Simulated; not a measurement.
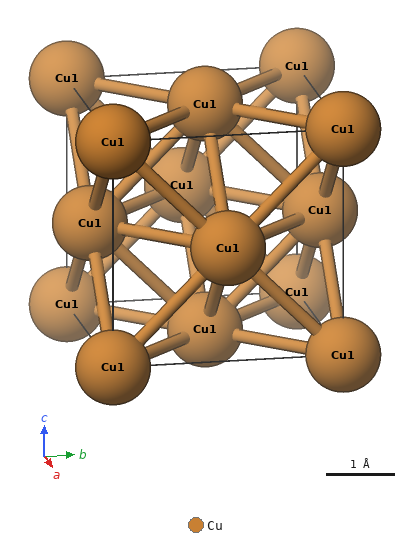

The structure (ball-and-stick view of the cell 4 times as large as that of the calculation, set on its symmetry axes, seen slightly off an axis; atoms are numbered from 1 in the order of the input).

Single-point calculation, with input and output: Cu

- system: Cu (Fm-3m, 1 atom in the cell)
- method: DFT PBEsol, scalar-relativistic, plane waves, PAW, no spin polarisation

The structure derives from an entry of the Crystallography Open Database. It belongs to a series of runs on one base structure; here: strain -0.025 along x and y, -0.025 along z, atoms carried along. Figures and captions count atoms from 1; the log counts them from 0 in places.

What the program printed
```
Engine: dft, x86_64-unknown-linux-gnu
Pseudopotentials: kind: paw
Pseudopotential: Cu, paw, valence charge 19, recommended cutoff 420 eV (normal), Cu.paw
Functional definition: PBEsol
  exchange = pbesol_x
  correlation = pbesol_c
Crystal: 1 atoms, lattice volume = 10.484 Å³
Basis set: ecut = 420 eV, 181 PW (Γ), exchange–correlation on 36×36×36 points (8 copies of the dense FFT grid, shifted against one another)
Bands: 14, of which v1, the nominal top of the filled ones, is band 10 counted from 1 (9 counted from 0)
Symmetry: 48 space group operations
Space group: Fm-3m (ITA 225), of the structure as read, at distance tolerance 2.2e-5 Å
k-points: 624 of 21952
Non-local potential: Cu, projectors of the file, l = 0: 3, l = 1: 2, l = 2: 3, l = 3: 1
PAW form: soft (Blöchl's): semilocal exchange-correlation on the pseudo side does not see the compensation charge
PAW frozen core: Cu, regenerated for the run's functional, and the local potential with it (the file was generated under x = pbe(κ = 0.804, μ = 0.2195149727645171), c = pbe(β = 0.06672455060314922))
PAW one-centre angular grid: Cu, 590 points (default); XC on 64 Gauss nodes
Initial density: superposition of atomic densities (neutral atoms: chi_scale 0, normalization atom), corrected by the library's trained network
Initial wavefunctions: pseudopotential atomic-orbital guess
Functional: x = pbesol(κ = 0.804, μ = 0.12345679012345678), c = pbesol(β = 0.046)
SCF iter   1: F=—  HF=-6588.743290 eV  |F-HF|=—  |Δ(HF+E_count)|=         —  Δρ=2.01e-2  dr2=2.12e-2  ethr=1.77e-3  ⟨swp⟩=4.9  Hψ=44005  notcnv=0
preconditioner: auto → none  [metal: Δε(μ)=0.005 eV  Ē_g=18.396 eV  σ=0.150 eV  W_gap=0.02  n_scr=0 (ndim 8)  ℏωp=38.0 eV  f_vac=0.000  D(μ)=0.26/eV (n_scr^D=0)]
SCF iter   2: F=—  HF=-6588.746515 eV  |F-HF|=—  |Δ(HF+E_count)|=   3.23e-3  Δρ=2.23e-2  dr2=2.83e-2  ethr=1.12e-4  ⟨swp⟩=2.2  Hψ=19995  notcnv=0  defer=225
SCF iter   3: F=—  HF=-6588.737994 eV  |F-HF|=—  |Δ(HF+E_count)|=   8.52e-3  Δρ=1.31e-3  dr2=6.46e-5  ethr=1.12e-4  ⟨swp⟩=2.0  Hψ=13929  notcnv=0  defer=225
SCF iter   4: F=—  HF=-6588.737994 eV  |F-HF|=—  |Δ(HF+E_count)|=   2.84e-7  Δρ=1.29e-5  dr2=4.58e-9  ethr=3.40e-7  ⟨swp⟩=1.5  Hψ=10938  notcnv=0  defer=225
iter 5 did not close the SCF: its close was put off for the readings that it lacked (scf_convergence_deferred on its scf_iter line)
SCF iter   5: F=-6588.737994 eV  HF=-6588.737994 eV  |F-HF|=1.77e-9  |Δ(HF+E_count)|=   5.34e-8  Δρ=1.40e-5  dr2=7.99e-9  ethr=2.41e-11  ⟨swp⟩=3.0  Hψ=18310  notcnv=0  defer=225
SCF iter   6: F=-6588.737994 eV  HF=-6588.737994 eV  |F-HF|=9.09e-12  |Δ(HF+E_count)|=   2.26e-9  Δρ=5.03e-7  dr2=7.66e-12  ethr=2.41e-11  ⟨swp⟩=5.1  Hψ=45362  notcnv=0
SCF 1 converged in 6 iterations: F = -6588.737994 eV  dr2 = 7.66e-12
  greatest PAW one-centre occupation: 1.000 electrons in one spin orbital (limit 2), on the Cu atom at site 0 (counted from 0), in its partial waves of l = 0
SCF converged after 6 iterations
Free energy (F): -6588.737994 eV
Harris-Foulkes:  -6588.737994 eV  (|F-HF|=9.09e-12)
Internal energy: -6588.735250 eV  (E = F + TS)
E sigma→0 (E₀):  -6588.736622 eV
Entropy (-TS):   -0.002744 eV (-2.744 meV/atom)
Fermi energy:    19.339826 eV
--- Per-component energies (eV) ---
  E_band       = -316.095246
  E_kinetic    = 301.841509
  E_local      = -3827.578467  (includes V_loc(G=0)·N_el)
  E_nonlocal   = 390.401866
  E_hartree    = 1691.481945
  E_xc         = -90.187737
  E_vxc        = -116.936999  (∫ρ·V_xc dr)
  E_paw        = -1624.937346  (= ΣΔE_a)
  E_vpaw       = -446.787159  (= ΣTr[D̂ρ^β])
  E_aug_tail   = 0.000293  (compensation charges beyond the density's cutoff)
  E_ewald      = -3429.963516
  E_core_change = 0.206202  (= ΣΔE_core)
  E_smearing   = -0.002744  (= −TS)
  E_closure    = -0.000000  (closes the sum)
  Σ components = -6588.737994   (vs F -6588.737994, Δ=0.00e0)
--- Forces (eV/Å), atoms counted from 1 ---
  atom   1  Cu    -0.00000000     0.00000000    -0.00000000
  max |Σ_I F_I| component: 5.75e-32 eV/Å
--- Stress (GPa, compression-positive) ---
       15.472182       0.000000      -0.000000
        0.000000      15.472182       0.000000
        0.000000      -0.000000      15.472182
  P = ⅓ Tr σ = 15.4722 GPa (154.722 kbar)
--- Band table (eV; the first three rows and the last of 624) ---
  k-point 0: bands = ["-93.2568", "-50.6838", "-50.6838", "-50.6838", "8.9047", "15.9077", "15.9077", "15.9077", "16.9222", "16.9222", "42.8463", "46.2655", "46.2655", "46.2655"]
  k-point 1: bands = ["-93.2565", "-50.6860", "-50.6841", "-50.6841", "8.9556", "15.8951", "15.9186", "15.9186", "16.9176", "16.9176", "42.6656", "45.3798", "46.0957", "46.0957"]
  k-point 2: bands = ["-93.2556", "-50.6924", "-50.6851", "-50.6851", "9.1074", "15.8587", "15.9498", "15.9498", "16.9053", "16.9053", "41.8546", "44.3078", "45.7098", "45.7098"]
  k-point 623: bands = ["-93.2243", "-50.7985", "-50.7985", "-50.7502", "14.5207", "15.2664", "15.2664", "16.8610", "17.7862", "25.9384", "25.9384", "28.2069", "29.1638", "49.2432"]
```

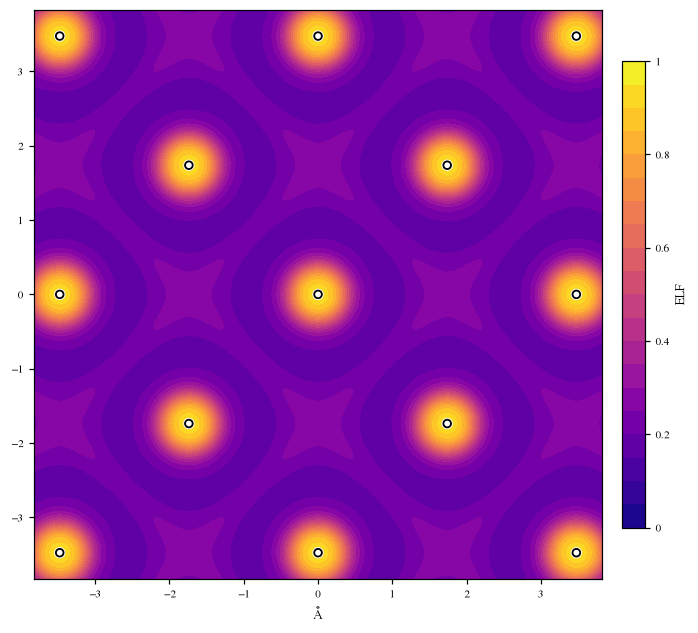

ELF on the (010) plane of the conventional cell. Circles mark the nuclei in the plane (Cu). Atoms in the plane: Cu. Cu–Cu (2.46 Å): the ELF is about 0.20 at the midpoint; no shared electron pair. The strong features right at Cu lie inside the PAW spheres (semicore, d or f shells) and say nothing about bonding. The fields are those of the smooth PAW valence density.

This output came from the following input.

The input
```yaml
crystal:
  lattice:
    - [0.0, 1.7371438586, 1.7371438586]
    - [1.7371438586, 0.0, 1.7371438586]
    - [1.7371438586, 1.7371438586, 0.0]
  atoms:
    - { symbol: Cu, position: [0.0, 0.0, 0.0] }
basis:
  ecutwfc: 420
kpoints:
  mp_grid: { grid: [28, 28, 28] }
hamiltonian:
  xc: pbesol
scf:
  occupations: { method: gaussian, width: 0.15 }
output:
  forces: true
  stress: true
  eigenvalues: true
  write_density: true
  write_potential: true
  elf: true
  volumetric_format: npy
```

Launched with:
```bash
dft run input.yaml --threads 2 --pin off --max-ram 5120MiB --backend cpu --events-out ev --progress --plain --runs-dir out
```

Key numbers

| quantity | value |
| --- | --- |
| outcome | converged |
| space group (tolerance 0.01 Å) | Fm-3m (225) |
| electrons treated | 19 |
| free energy | −6588.7380 eV |
| Fermi energy | 19.340 eV |
| gap on the k-point mesh | none (metallic) |
| pressure | 15.47 GPa |
| largest force (length of the vector) | under 0.001 eV/Å |
| hardware | 2 threads of Intel Xeon @ 2.50GHz (Skylake/Cascade Lake), 192 GiB of memory available, shared host |
| wall time | 5.4 s (CPU time 9.6 s) |
| peak memory | 0.44 GiB |

Remarks

The cell is under a pressure of 15.5 GPa at this level, so it is not at its volume of zero pressure.
